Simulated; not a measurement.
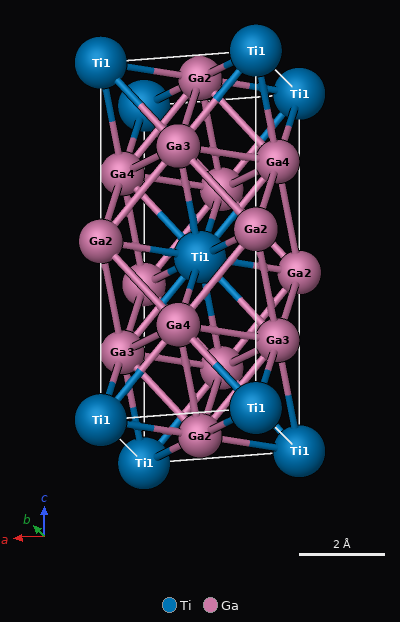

*The structure as given in the input (ball-and-stick view of the cell 2 times as large as that of the calculation, set on its symmetry axes, seen at an oblique angle; atoms are numbered from 1 in the order of the input).*

**Geometry relaxation, with input and output: TiGa3 (part 1 of 2)**

TiGa3 (I4/mmm, 4 atoms in the cell), computed with DFT, r2SCAN, plane waves, PAW, no spin polarisation.

The structure derives from an entry of the Crystallography Open Database. The geometry comes from this level: PBE. Figures and captions count atoms from 1; the log counts them from 0 in places.

## The input
```yaml
crystal:
  lattice:
    - [-1.903242818, 1.903242818, 4.3973048692]
    - [1.903242818, -1.903242818, 4.3973048692]
    - [1.903242818, 1.903242818, -4.3973048692]
  atoms:
    - { symbol: Ti, position: [0.0, 0.0, 0.0] }
    - { symbol: Ga, position: [0.5, 0.5, 0.0] }
    - { symbol: Ga, position: [0.75, 0.25, 0.5] }
    - { symbol: Ga, position: [0.25, 0.75, 0.5] }
kpoints:
  mp_grid: { grid: [8, 8, 8] }
hamiltonian:
  xc: r2scan
scf:
  occupations: { method: fermi_dirac, width: 0.02 }
relax:
  f_tol: 0.005
  cell: {}
output:
  write_density: true
  write_potential: true
  elf: true
  volumetric_format: npy
```

Hardware: 4 threads of an Arm (aarch64) CPU, shared host.

Run as:
```bash
dft run input.yaml --threads 4 --pin off --max-ram 9216MiB --backend cpu --events-out ev --progress --plain --runs-dir out
```

## Output
```
Engine: dft, aarch64-unknown-linux-gnu
Pseudopotentials: kind: paw
Pseudopotential: Ti, paw, valence charge 12, recommended cutoff 500 eV (meta_gga), Ti.paw
Pseudopotential: Ga, paw, valence charge 13, recommended cutoff 500 eV (meta_gga), Ga.paw
Functional definition: r2SCAN
  parameter k0 = 0.174
  parameter k1 = 0.065
  parameter a1 = 4.9479
  exchange = r2scan_x(k0 = k0, k1 = k1, a1 = a1)
  correlation = r2scan_c
Crystal: 4 atoms, lattice volume = 63.714 Å³
Basis set: ecut = 500 eV, 1637 PW (Γ), exchange–correlation on 160×160×160 points (64 copies of the dense FFT grid, shifted against one another)
Bands: 31, of which v1, the nominal top of the filled ones, is band 26 counted from 1 (25 counted from 0)
Symmetry: 16 space group operations
Space group: I4/mmm (ITA 139), of the structure as read, at distance tolerance 4.0e-5 Å
k-points: 59 of 512
Non-local potential: Ti, projectors of the file, l = 0: 3, l = 1: 2, l = 2: 3, l = 3: 1
Non-local potential: Ga, projectors of the file, l = 0: 2, l = 1: 2, l = 2: 3, l = 3: 1
PAW form: soft (Blöchl's): semilocal exchange-correlation on the pseudo side does not see the compensation charge
PAW frozen core: Ti, regenerated for the run's functional (the file was generated under x = pbe(κ = 0.804, μ = 0.2195149727645171), c = pbe(β = 0.06672455060314922))
PAW frozen core: Ga, regenerated for the run's functional (the file was generated under x = pbe(κ = 0.804, μ = 0.2195149727645171), c = pbe(β = 0.06672455060314922))
PAW one-centre angular grid: Ti, 590 points (default); XC on 160 Gauss nodes
PAW one-centre angular grid: Ga, 590 points (default); XC on 160 Gauss nodes
Initial density: superposition of atomic densities (neutral atoms: chi_scale 0, normalization atom), corrected by the library's trained network
Initial wavefunctions: pseudopotential atomic-orbital guess
Functional: x = r2scan, c = r2scan; τ floored in thin density (d = 2e-4 eV/Å³)
SCF iter   1: F=—  HF=-13876.754209 eV  |F-HF|=—  |Δ(HF+E_count)|=         —  Δρ=1.98e-2  dr2=3.42e-1  dr2_τ=1.66e-2  ethr=1.77e-3  ⟨swp⟩=6.0  Hψ=6654  notcnv=0
preconditioner: auto → none  [insulator: Δε(μ)=0.083 eV  Ē_g=14.659 eV  σ=0.020 eV  W_gap=0.51  n_scr=14 (ndim 8)  ℏωp=30.5 eV  f_vac=0.000  D(μ)=0.96/eV (n_scr^D=2)  ε∞_Penn≈5.3]
SCF iter   2: F=—  HF=-13876.987696 eV  |F-HF|=—  |Δ(HF+E_count)|=   2.33e-1  Δρ=3.77e-2  dr2=1.64e0  dr2_τ=5.81e-2  ethr=6.71e-4  ⟨swp⟩=3.0  Hψ=4305  notcnv=0  defer=68  recentre
SCF iter   3: F=—  HF=-13876.761497 eV  |F-HF|=—  |Δ(HF+E_count)|=   2.26e-1  Δρ=6.13e-3  dr2=2.12e-2  dr2_τ=2.60e-4  ethr=6.71e-4  ⟨swp⟩=3.1  Hψ=3789  notcnv=0  defer=68
SCF iter   4: F=—  HF=-13876.760401 eV  |F-HF|=—  |Δ(HF+E_count)|=   1.10e-3  Δρ=1.90e-3  dr2=9.91e-4  dr2_τ=8.00e-5  ethr=4.15e-5  ⟨swp⟩=3.0  Hψ=3755  notcnv=0  defer=68
SCF iter   5: F=—  HF=-13876.760952 eV  |F-HF|=—  |Δ(HF+E_count)|=   5.51e-4  Δρ=3.01e-4  dr2=2.82e-5  dr2_τ=1.77e-6  ethr=1.94e-6  ⟨swp⟩=2.0  Hψ=2166  notcnv=0  defer=68
SCF iter   6: F=—  HF=-13876.760965 eV  |F-HF|=—  |Δ(HF+E_count)|=   1.30e-5  Δρ=7.42e-5  dr2=2.14e-6  dr2_τ=1.38e-7  ethr=5.53e-8  ⟨swp⟩=2.0  Hψ=3027  notcnv=0  defer=68
SCF iter   7: F=—  HF=-13876.760967 eV  |F-HF|=—  |Δ(HF+E_count)|=   1.49e-6  Δρ=2.26e-5  dr2=2.91e-7  dr2_τ=7.27e-9  ethr=4.20e-9  ⟨swp⟩=2.0  Hψ=3178  notcnv=0  defer=68
SCF iter   8: F=-13876.760967 eV  HF=-13876.760967 eV  |F-HF|=3.18e-8  |Δ(HF+E_count)|=   2.04e-7  Δρ=6.68e-6  dr2=1.33e-8  dr2_τ=5.09e-10  ethr=1.96e-10  ⟨swp⟩=7.5  Hψ=10411  notcnv=0
SCF 1 converged in 8 iterations: F = -13876.760967 eV  dr2 = 1.33e-8
  greatest PAW one-centre occupation: 1.001 electrons in one spin orbital (limit 2), on the Ti atom at site 0 (counted from 0), in its partial waves of l = 1
relax step   1: F+E_penalty+E_count = -13876.76096716 eV  Δ(F+E_penalty+E_count) = +0.000e0 eV  max|allowed force component| = 1.561e-17 eV/Å  Δτ_max = 0.0000 Å  P = -3.320 GPa  Ω = 63.714 Å³  (8 SCF iters, dr2 threshold 1.00e-7 eV, accepted)
Crystal: 4 atoms, lattice volume = 60.865 Å³
Basis set: ecut = 500 eV, 1555 PW (Γ), exchange–correlation on 160×160×160 points (64 copies of the dense FFT grid, shifted against one another)
Initial density: handed on by an earlier stage of this run
Initial wavefunctions: those handed on with the density
iter 1 solved again at ethr=2.86e-5 eV; its pass at ethr=3.10e-3 eV (dr2=1.46e-2 eV) is discarded
SCF iter   1: F=—  HF=-13876.721595 eV  |F-HF|=—  |Δ(HF+E_count)|=         —  Δρ=3.25e-3  dr2=1.46e-2  dr2_τ=2.64e-2  ethr=2.86e-5  ⟨swp⟩=1.4  Hψ=8855  notcnv=0
preconditioner: auto → none  [insulator: Δε(μ)=0.099 eV  Ē_g=14.400 eV  σ=0.020 eV  W_gap=0.67  n_scr=14 (ndim 8)  ℏωp=31.2 eV  f_vac=0.000  D(μ)=1.20/eV (n_scr^D=10)  ε∞_Penn≈5.7]
SCF iter   2: F=—  HF=-13876.783601 eV  |F-HF|=—  |Δ(HF+E_count)|=   6.20e-2  Δρ=5.97e-3  dr2=3.72e-2  dr2_τ=1.45e-3  ethr=2.86e-5  ⟨swp⟩=3.0  Hψ=3866  notcnv=0  defer=1  recentre
SCF iter   3: F=—  HF=-13876.777968 eV  |F-HF|=—  |Δ(HF+E_count)|=   5.63e-3  Δρ=1.33e-3  dr2=2.08e-3  dr2_τ=2.19e-5  ethr=2.86e-5  ⟨swp⟩=2.5  Hψ=3636  notcnv=0  defer=1
SCF iter   4: F=—  HF=-13876.777742 eV  |F-HF|=—  |Δ(HF+E_count)|=   2.25e-4  Δρ=3.18e-4  dr2=6.43e-5  dr2_τ=4.96e-6  ethr=4.07e-6  ⟨swp⟩=2.0  Hψ=2537  notcnv=0  defer=1
SCF iter   5: F=—  HF=-13876.777751 eV  |F-HF|=—  |Δ(HF+E_count)|=   8.22e-6  Δρ=1.02e-4  dr2=3.58e-6  dr2_τ=1.40e-7  ethr=1.26e-7  ⟨swp⟩=2.7  Hψ=3147  notcnv=0  defer=1
SCF iter   6: F=—  HF=-13876.777754 eV  |F-HF|=—  |Δ(HF+E_count)|=   3.58e-6  Δρ=5.80e-5  dr2=1.34e-6  dr2_τ=3.44e-8  ethr=7.02e-9  ⟨swp⟩=2.0  Hψ=3032  notcnv=0  defer=1
SCF iter   7: F=-13876.777755 eV  HF=-13876.777755 eV  |F-HF|=8.39e-9  |Δ(HF+E_count)|=   8.01e-7  Δρ=1.65e-5  dr2=8.96e-8  dr2_τ=2.28e-9  ethr=7.84e-10  ⟨swp⟩=6.3  Hψ=12605  notcnv=0
SCF 2 converged in 7 iterations: F = -13876.777755 eV  dr2 = 8.96e-8
relax step   2: F+E_penalty+E_count = -13876.77775508 eV  Δ(F+E_penalty+E_count) = -1.679e-2 eV  max|allowed force component| = 1.214e-17 eV/Å  Δτ_max = 0.0000 Å  P = +1.644 GPa  Ω = 60.865 Å³  energy of the carried Pulay correction = +1.555e-3 eV  (7 SCF iters, dr2 threshold 4.00e-7 eV, accepted)
Crystal: 4 atoms, lattice volume = 61.800 Å³
Basis set: ecut = 500 eV, 1603 PW (Γ), exchange–correlation on 160×160×160 points (64 copies of the dense FFT grid, shifted against one another)
iter 1 solved again at ethr=3.80e-6 eV; its pass at ethr=3.10e-3 eV (dr2=1.94e-3 eV) is discarded
SCF iter   1: F=—  HF=-13876.775501 eV  |F-HF|=—  |Δ(HF+E_count)|=         —  Δρ=1.23e-3  dr2=1.73e-3  dr2_τ=3.49e-3  ethr=3.80e-6  ⟨swp⟩=1.9  Hψ=8792  notcnv=0
preconditioner: auto → none  [insulator: Δε(μ)=0.099 eV  Ē_g=14.453 eV  σ=0.020 eV  W_gap=0.63  n_scr=14 (ndim 8)  ℏωp=31.0 eV  f_vac=0.000  D(μ)=1.17/eV (n_scr^D=10)  ε∞_Penn≈5.6]
SCF iter   2: F=—  HF=-13876.783437 eV  |F-HF|=—  |Δ(HF+E_count)|=   7.94e-3  Δρ=1.84e-3  dr2=3.51e-3  dr2_τ=1.39e-4  ethr=3.39e-6  ⟨swp⟩=2.0  Hψ=3481  notcnv=0
SCF iter   3: F=—  HF=-13876.782901 eV  |F-HF|=—  |Δ(HF+E_count)|=   5.36e-4  Δρ=3.49e-4  dr2=6.41e-5  dr2_τ=4.64e-6  ethr=3.39e-6  ⟨swp⟩=2.0  Hψ=2388  notcnv=0
SCF iter   4: F=—  HF=-13876.782914 eV  |F-HF|=—  |Δ(HF+E_count)|=   1.31e-5  Δρ=1.47e-4  dr2=9.80e-6  dr2_τ=2.95e-7  ethr=1.26e-7  ⟨swp⟩=2.8  Hψ=3288  notcnv=0
SCF iter   5: F=—  HF=-13876.782918 eV  |F-HF|=—  |Δ(HF+E_count)|=   4.20e-6  Δρ=5.02e-5  dr2=6.81e-7  dr2_τ=3.61e-8  ethr=1.92e-8  ⟨swp⟩=2.0  Hψ=2384  notcnv=0
SCF iter   6: F=-13876.782919 eV  HF=-13876.782919 eV  |F-HF|=8.15e-8  |Δ(HF+E_count)|=   6.40e-7  Δρ=1.52e-5  dr2=1.24e-7  dr2_τ=4.24e-9  ethr=7.84e-10  ⟨swp⟩=7.6  Hψ=11080  notcnv=0
SCF 3 converged in 6 iterations: F = -13876.782919 eV  dr2 = 1.24e-7
relax step   3: F+E_penalty+E_count = -13876.78291904 eV  Δ(F+E_penalty+E_count) = -5.164e-3 eV  max|allowed force component| = 2.515e-17 eV/Å  Δτ_max = 0.0000 Å  P = -0.083 GPa  Ω = 61.800 Å³  energy of the carried Pulay correction = +1.040e-3 eV  (6 SCF iters, dr2 threshold 4.00e-7 eV, accepted)
Crystal: 4 atoms, lattice volume = 61.753 Å³
iter 1 solved again at ethr=8.02e-9 eV; its pass at ethr=3.10e-3 eV (dr2=4.09e-6 eV) is discarded
SCF iter   1: F=—  HF=-13876.782946 eV  |F-HF|=—  |Δ(HF+E_count)|=         —  Δρ=6.87e-5  dr2=4.19e-6  dr2_τ=9.61e-6  ethr=8.02e-9  ⟨swp⟩=2.0  Hψ=8307  notcnv=0
preconditioner: auto → none  [insulator: Δε(μ)=0.094 eV  Ē_g=14.424 eV  σ=0.020 eV  W_gap=0.64  n_scr=14 (ndim 8)  ℏωp=31.0 eV  f_vac=0.000  D(μ)=1.20/eV (n_scr^D=10)  ε∞_Penn≈5.6]
SCF iter   2: F=—  HF=-13876.782966 eV  |F-HF|=—  |Δ(HF+E_count)|=   1.99e-5  Δρ=7.31e-5  dr2=5.35e-6  dr2_τ=2.32e-7  ethr=8.02e-9  ⟨swp⟩=2.0  Hψ=3249  notcnv=0
SCF iter   3: F=—  HF=-13876.782965 eV  |F-HF|=—  |Δ(HF+E_count)|=   6.29e-7  Δρ=3.37e-5  dr2=1.32e-6  dr2_τ=4.70e-8  ethr=8.02e-9  ⟨swp⟩=2.0  Hψ=3026  notcnv=0
SCF iter   4: F=—  HF=-13876.782965 eV  |F-HF|=—  |Δ(HF+E_count)|=   1.63e-7  Δρ=1.16e-5  dr2=1.21e-7  dr2_τ=9.55e-10  ethr=2.59e-9  ⟨swp⟩=1.9  Hψ=1925  notcnv=0
SCF iter   5: F=-13876.782965 eV  HF=-13876.782965 eV  |F-HF|=1.64e-9  |Δ(HF+E_count)|=   3.69e-9  Δρ=3.01e-6  dr2=5.33e-9  dr2_τ=9.50e-11  ethr=1.18e-10  ⟨swp⟩=6.7  Hψ=9672  notcnv=0
SCF 4 converged in 5 iterations: F = -13876.782965 eV  dr2 = 5.33e-9
relax step   4: F+E_penalty+E_count = -13876.78296500 eV  Δ(F+E_penalty+E_count) = -4.596e-5 eV  max|allowed force component| = 1.041e-17 eV/Å  Δτ_max = 0.0000 Å  P = -0.003 GPa  Ω = 61.753 Å³  energy of the carried Pulay correction = +1.065e-3 eV  (5 SCF iters, dr2 threshold 6.01e-8 eV, accepted)
Initial wavefunctions: pseudopotential atomic-orbital guess (no wavefunctions were taken with the density)
iter 1 solved again at ethr=5.36e-9 eV; its pass at ethr=3.10e-3 eV (dr2=2.73e-6 eV) is discarded
SCF iter   1: F=—  HF=-13876.781986 eV  |F-HF|=—  |Δ(HF+E_count)|=         —  Δρ=6.21e-5  dr2=5.97e-7  dr2_τ=1.75e-6  ethr=5.36e-9  ⟨swp⟩=3.0  Hψ=11959  notcnv=0
preconditioner: auto → none  [insulator: Δε(μ)=0.094 eV  Ē_g=14.425 eV  σ=0.020 eV  W_gap=0.64  n_scr=14 (ndim 8)  ℏωp=31.0 eV  f_vac=0.000  D(μ)=1.20/eV (n_scr^D=10)  ε∞_Penn≈5.6]
SCF iter   2: F=—  HF=-13876.781986 eV  |F-HF|=—  |Δ(HF+E_count)|=   7.81e-7  Δρ=3.69e-5  dr2=2.83e-7  dr2_τ=6.17e-8  ethr=1.17e-9  ⟨swp⟩=2.0  Hψ=3093  notcnv=0
SCF iter   3: F=—  HF=-13876.781987 eV  |F-HF|=—  |Δ(HF+E_count)|=   1.68e-7  Δρ=1.04e-5  dr2=1.09e-7  dr2_τ=6.10e-9  ethr=5.55e-10  ⟨swp⟩=2.0  Hψ=3093  notcnv=0
SCF iter   4: F=—  HF=-13876.781987 eV  |F-HF|=—  |Δ(HF+E_count)|=   1.78e-8  Δρ=1.15e-5  dr2=1.38e-7  dr2_τ=4.39e-9  ethr=2.14e-10  ⟨swp⟩=2.0  Hψ=3098  notcnv=0
SCF iter   5: F=—  HF=-13876.781987 eV  |F-HF|=—  |Δ(HF+E_count)|=   2.06e-8  Δρ=2.04e-6  dr2=1.21e-9  dr2_τ=1.91e-10  ethr=2.14e-10  ⟨swp⟩=2.0  Hψ=2002  notcnv=0
SCF iter   6: F=—  HF=-13876.781987 eV  |F-HF|=—  |Δ(HF+E_count)|=   1.13e-9  Δρ=7.31e-7  dr2=7.96e-10  dr2_τ=1.56e-11  ethr=2.38e-12  ⟨swp⟩=2.0  Hψ=3329  notcnv=0
SCF iter   7: F=—  HF=-13876.781987 eV  |F-HF|=—  |Δ(HF+E_count)|=  9.82e-11  Δρ=3.14e-7  dr2=1.23e-10  dr2_τ=2.25e-12  ethr=1.56e-12  ⟨swp⟩=1.8  Hψ=1892  notcnv=0
SCF iter   8: F=-13876.781987 eV  HF=-13876.781987 eV  |F-HF|=1.82e-12  |Δ(HF+E_count)|=  1.64e-11  Δρ=9.82e-8  dr2=1.06e-11  dr2_τ=1.44e-13  ethr=1.00e-12  ⟨swp⟩=4.9  Hψ=6811  notcnv=0
SCF 5 converged in 8 iterations: F = -13876.781987 eV  dr2 = 1.06e-11
relax step   5: F+E_penalty+E_count = -13876.78198661 eV  Δ(F+E_penalty+E_count) = +9.784e-4 eV  max|allowed force component| = 3.643e-17 eV/Å  Δτ_max = 0.0000 Å  P = -0.019 GPa  Ω = 61.753 Å³  stress off target by 2.20e-2 GPa  SCF on the basis re-selected at this cell (its energy is not comparable with the rows above)  (8 SCF iters)
```

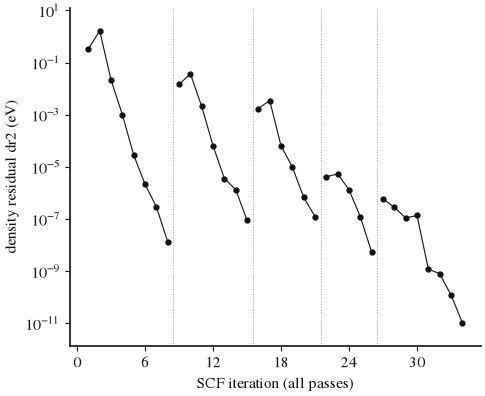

*Convergence of the self-consistent field: density residual dr2 against the SCF iteration. The dotted lines part the SCF passes of the relaxation: geometry steps, rejected trials and re-solves on a re-selected basis.*

The 5 passes take 5 to 8 iterations each, 34 in all.

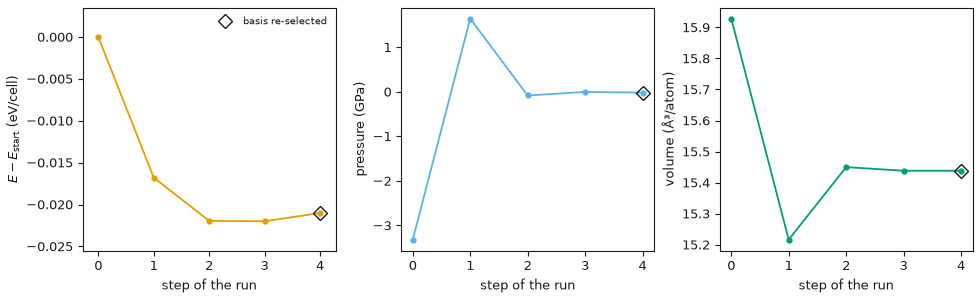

*Progress of the relaxation, step by step (the first geometry is step 0 here and step 1 in the log).*

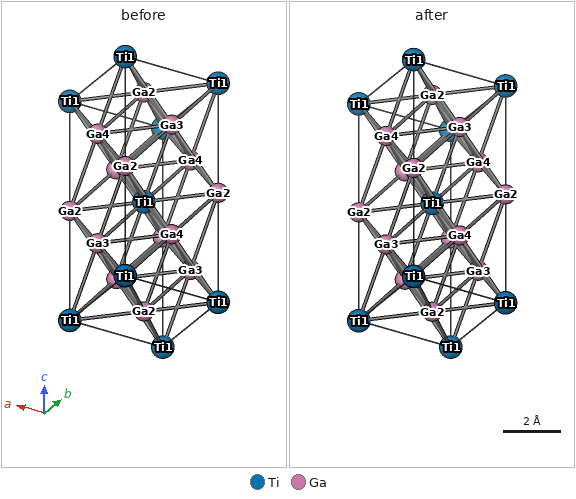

*Before (left) and after (right) the relaxation, at one scale (ball-and-stick view of the cell 2 times as large as that of the calculation, set on its symmetry axes, seen at an oblique angle).*

Over 3 geometry steps the energy falls by 22.0 meV per cell of the calculation. All forces vanish by symmetry, so only the cell relaxes. The pressure goes from −3.32 to −0.02 GPa. The atoms keep their places relative to the cell (all moves are under 0.005 Å). The volume changes by −3.1 %, with a = b 3.806 → 3.767 Å (−1.0 %), c 8.795 → 8.705 Å (−1.0 %). Distances before and after: Ga2–Ga3 2.908 → 2.878 Å, Ti1–Ga3 2.908 → 2.878 Å, Ti1–Ga2 2.692 → 2.664 Å, Ga3–Ga4 2.692 → 2.664 Å. The space group stays I4/mmm (No. 139). A last SCF at the same geometry on a re-selected plane-wave basis shifts the energy by +1.0 meV per cell of the calculation. (Atoms are counted from 1 in the order of the input.)

The r2SCAN relaxation behind this (4 atoms in its input) needed 22 s of wall time on 4 threads (processor not recorded). The program was a development build.
